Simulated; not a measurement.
**Geometry relaxation of Se (part 2 of 2)**

Continued. System: Se (P3₁21, 3 atoms in the cell). Method: DFT PBE+D3(BJ), scalar-relativistic, plane waves, PAW, no spin polarisation; cutoff 420 eV, 6×6×6 k-mesh, Gaussian smearing of 0.02 eV. The structure derives from an entry of the Crystallography Open Database.

Geometry of the input (Å; fractional positions):
```
4.3662  0.0000  0.0000
-2.1831  3.7812  0.0000
0.0000  0.0000  4.9536
Se 0.2254  0.0000  0.3333
Se -0.0000  0.2254  0.6667
Se 0.7746  0.7746  0.0000
```

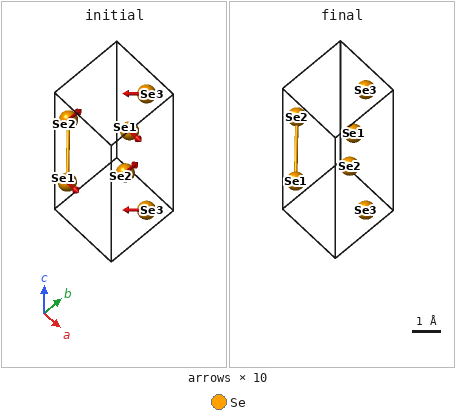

Figure 1. Before (left) and after (right) the relaxation, at one scale (ball-and-stick view of the cell of the calculation, seen at an oblique angle). The red arrows give the displacements (without the part carried along by the change of the cell), magnified 10 times. The largest moves relative to the cell, 0.090 Å, are those of Se1, Se2 and Se3. The drawn cell changes as follows: a = b 4.366 → 4.066 Å (−6.9 %), c 4.954 → 5.127 Å (+3.5 %); the volume changes by −10.2 %. Among the contacts that change: Se1–Se2 2.373 → 2.442 Å. The space group stays P3_121 (No. 152). After 4 geometry steps the energy has fallen by 24.1 meV per atom. The largest force component goes from 0.42 to 0.0035 eV/Å. Pressure: 0.73 GPa at the start and 0.01 GPa at the end. A last SCF at the same geometry on a re-selected plane-wave basis shifts the energy by +0.2 meV per atom. (Atoms are counted from 1 in the order of the input.)

```
basis re-selected at this cell: Δ(F+E_penalty+E_count) = +4.686e-4 eV, ΔP = -0.002 GPa vs the last step (what re-selecting the basis moved, of the pressure what is left beyond the Pulay correction that the steps carried, after the strain that the cell walked since its last selection, with what the two solves' SCF thresholds leave and, on support functions, any second-order correction that the steps lacked; it is no measure of the basis error at this ecutwfc). This SCF's stress stands 1.85e-2 GPa from its target on what of the cell is left free (relax.cell.stress_tol is 5.00e-2 GPa) and its largest allowed force component is 3.53e-3 eV/Å (relax.f_tol is 5.00e-3 eV/Å): within both
SCF converged after 6 iterations
Free energy (F): -16408.217176 eV
Harris-Foulkes:  -16408.217176 eV  (|F-HF|=1.82e-11)
Internal energy: -16408.217176 eV  (E = F + TS)
E sigma→0 (E₀):  -16408.217176 eV
Fermi energy:    8.642979 eV
--- Per-component energies (eV) ---
  E_band       = -1160.872436
  E_kinetic    = 351.600385
  E_local      = -7190.442471  (includes V_loc(G=0)·N_el)
  E_nonlocal   = -1782.897885
  E_hartree    = 3550.594062
  E_xc         = -311.204447
  E_vxc        = -292.574968  (∫ρ·V_xc dr)
  E_paw        = -5736.078635  (= ΣΔE_a)
  E_vpaw       = 652.256330  (= ΣTr[D̂ρ^β])
  E_aug_tail   = -0.001799  (compensation charges beyond the density's cutoff)
  E_ewald      = -5288.716488
  E_disp       = -1.069898  (pairwise vdW)
  E_smearing   = -0.000000  (= −TS)
  E_closure    = 0.000000  (closes the sum)
  Σ components = -16408.217176   (vs F -16408.217176, Δ=0.00e0)
--- Forces (eV/Å), atoms counted from 1 ---
  atom   1  Se    -0.00352790     0.00000000     0.00000000
  atom   2  Se     0.00176395    -0.00305525     0.00000000
  atom   3  Se     0.00176395     0.00305525    -0.00000000
  max |Σ_I F_I| component: 4.16e-17 eV/Å
--- Stress (GPa, compression-positive) ---
        0.018525      -0.000000      -0.000000
       -0.000000       0.018525      -0.000000
       -0.000000       0.000000       0.007210
  P = ⅓ Tr σ = 0.0148 GPa (0.148 kbar)
--- Band table (eV; the first three rows and the last of 34) ---
  k-point 0: bands = ["-40.0035", "-40.0035", "-39.9758", "-39.9717", "-39.9717", "-39.9340", "-39.8117", "-39.8076", "-39.8076", "-39.7683", "-39.7683", "-39.7668", "-39.7361", "-39.7189", "-39.7189", "-7.5722", "-3.5310", "-3.5310", "4.7447", "4.9415", "4.9415", "6.5198", "6.5198", "7.8545", "9.8551", "9.8551", "10.4388", "14.8140", "14.8140"]
  k-point 1: bands = ["-40.0109", "-39.9949", "-39.9764", "-39.9748", "-39.9671", "-39.9364", "-39.8116", "-39.8089", "-39.8064", "-39.7689", "-39.7678", "-39.7668", "-39.7351", "-39.7215", "-39.7171", "-7.4468", "-4.6436", "-2.4147", "4.4721", "4.8257", "5.2773", "6.5038", "6.6861", "7.7517", "9.6666", "9.6862", "10.1545", "14.7975", "15.3206"]
  k-point 2: bands = ["-40.0159", "-39.9871", "-39.9781", "-39.9766", "-39.9603", "-39.9429", "-39.8113", "-39.8099", "-39.8055", "-39.7693", "-39.7673", "-39.7669", "-39.7324", "-39.7249", "-39.7161", "-7.0741", "-5.6429", "-1.4967", "3.9808", "5.0392", "5.4060", "6.6824", "6.9053", "7.4536", "9.3722", "9.4291", "9.6533", "14.3284", "15.4140"]
  k-point 33: bands = ["-40.0173", "-39.9811", "-39.9811", "-39.9767", "-39.9517", "-39.9517", "-39.8110", "-39.8110", "-39.8047", "-39.7705", "-39.7664", "-39.7664", "-39.7311", "-39.7311", "-39.7117", "-5.6547", "-5.6547", "-2.8800", "2.4867", "2.9345", "2.9345", "7.2459", "8.3755", "8.3755", "8.9100", "10.6140", "10.6140", "15.5730", "16.9409"]
--- Relaxed structure (5 steps of the walk, 5 accepted, 1 SCFs on fresh bases) ---
  F+E_penalty+E_count = -16408.21717615 eV   max|allowed force component| = 3.528e-3 eV/Å   (the final SCF, on the basis selected at the relaxed cell)
  cell:  # Å, volume = 73.4211 Å³
    - [4.066241468037175, 8.265704723380974e-33, -1.8806648907502662e-17]
    - [-2.0331207340185875, 3.5214684092419235, 9.403324453751337e-18]
    - [-2.133677248597171e-17, 0.0, 5.127476279355422]
  atoms:
    - { symbol: Se, position: [0.24756692605798775, 9.557730080173183e-21, 0.33333333333333337] }
    - { symbol: Se, position: [3.498197316234187e-18, 0.24756692605798775, 0.6666666666666667] }
    - { symbol: Se, position: [0.7524330739420122, 0.7524330739420123, -1.2523847356464689e-18] }
```

## Trajectory as extended XYZ (Å, eV, eV/Å), 6 frames, from step=1 to step=6
```
3
Lattice="4.3662 0.0000 0.0000 -2.1831 3.7812 0.0000 0.0000 0.0000 4.9536" Properties=species:S:1:pos:R:3:forces:R:3 step=1 energy=-16408.14541 pressure_GPa=0.73
Se    0.9841    0.0000    1.6512    0.4151   0.0000   0.0000
Se   -0.4921    0.8523    3.3024   -0.2075   0.3595   0.0000
Se    1.6910    2.9289    0.0000   -0.2075  -0.3595   0.0000
3
Lattice="4.2394 0.0000 0.0000 -2.1197 3.6714 0.0000 0.0000 0.0000 4.9618" Properties=species:S:1:pos:R:3:forces:R:3 step=2 energy=-16408.19087 pressure_GPa=0.56
Se    1.0054    0.0000    1.6539    0.1695   0.0000   0.0000
Se   -0.5027    0.8707    3.3079   -0.0848   0.1468   0.0000
Se    1.6170    2.8007    0.0000   -0.0848  -0.1468   0.0000
3
Lattice="4.0866 0.0000 0.0000 -2.0433 3.5391 0.0000 0.0000 0.0000 5.0887" Properties=species:S:1:pos:R:3:forces:R:3 step=3 energy=-16408.21674 pressure_GPa=0.29
Se    1.0082    0.0000    1.6962    0.0250   0.0000   0.0000
Se   -0.5041    0.8731    3.3925   -0.0125   0.0217   0.0000
Se    1.5392    2.6659    0.0000   -0.0125  -0.0217   0.0000
3
Lattice="4.0801 0.0000 0.0000 -2.0400 3.5335 0.0000 0.0000 0.0000 5.1334" Properties=species:S:1:pos:R:3:forces:R:3 step=4 energy=-16408.21725 pressure_GPa=-0.31
Se    1.0072    0.0000    1.7111   -0.0293   0.0000   0.0000
Se   -0.5036    0.8723    3.4222    0.0147  -0.0254   0.0000
Se    1.5364    2.6612    0.0000    0.0147   0.0254   0.0000
3
Lattice="4.0662 0.0000 0.0000 -2.0331 3.5215 0.0000 0.0000 0.0000 5.1275" Properties=species:S:1:pos:R:3:forces:R:3 step=5 energy=-16408.21765 pressure_GPa=0.02
Se    1.0067    0.0000    1.7092   -0.0036   0.0000   0.0000
Se   -0.5033    0.8718    3.4183    0.0018  -0.0031   0.0000
Se    1.5298    2.6497    0.0000    0.0018   0.0031   0.0000
3
Lattice="4.0662 0.0000 0.0000 -2.0331 3.5215 0.0000 0.0000 0.0000 5.1275" Properties=species:S:1:pos:R:3:forces:R:3 step=6 energy=-16408.21718 pressure_GPa=0.01
Se    1.0067    0.0000    1.7092   -0.0035   0.0000   0.0000
Se   -0.5033    0.8718    3.4183    0.0018  -0.0031   0.0000
Se    1.5298    2.6497    0.0000    0.0018   0.0031   0.0000
```

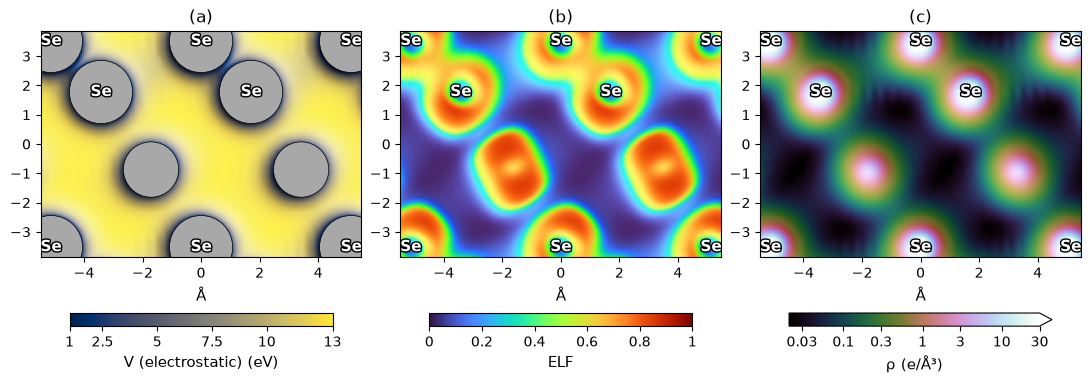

Figure 2. (a) electrostatic potential energy of an electron; (b) ELF; (c) valence charge density (pseudo) on the (110) plane of the conventional cell. Grey discs, where drawn, cover atomic cores. Se–Se (2.44 Å): ρ is about 0.58 e/Å³ halfway; the ELF peaks at about 0.70 between the atoms. Away from the nuclei the density in this plane falls to 0.02 e/Å³ at its lowest. Outside the cores the potential energy rises away from the atoms and is highest about 2.3 Å from the nearest atoms; outside the discs it spans about 12 eV, and its zero is arbitrary. The plotted fields are those of the smooth pseudo-waves, so they aren't physical inside the PAW spheres.

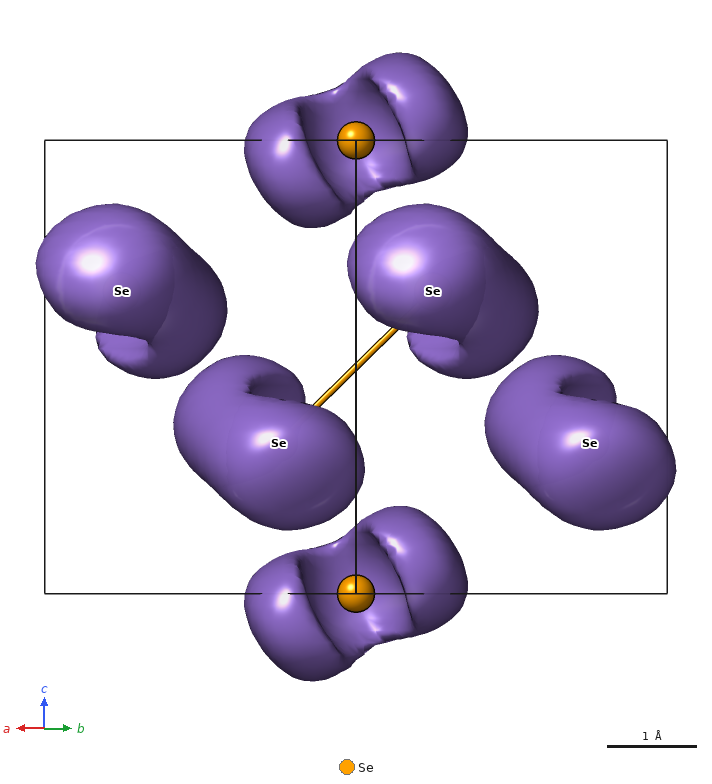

Figure 3. Isosurface of the ELF at 0.75 (purple), seen along [110]. Core shells and regions of very low density are left out. Sticks mark near contacts. The outline is the cell set on symmetry axes. Profiles from the grid: Se–Se (2.44 Å): the ELF peaks at about 0.70 between the atoms.

## Summary

| quantity | value |
| --- | --- |
| outcome | converged |
| space group (tolerance 0.01 Å) | P3₁21 (152) |
| electrons treated | 48 |
| free energy | −16408.2172 eV |
| Fermi energy | 8.643 eV |
| gap on the k-point mesh | 0.53 eV |
| pressure | 0.01 GPa |
| final volume | 73.42 Å³ |
| largest force (length of the vector) at the end | 0.004 eV/Å |
| final cell | a = 4.066 Å, b = 4.066 Å, c = 5.127 Å, α = 90.00°, β = 90.00°, γ = 120.00° |
| hardware | 1 thread of Arm Neoverse V1, 24 GiB of memory available, shared host |
| wall time | 52 s |
| peak memory | 0.32 GiB |
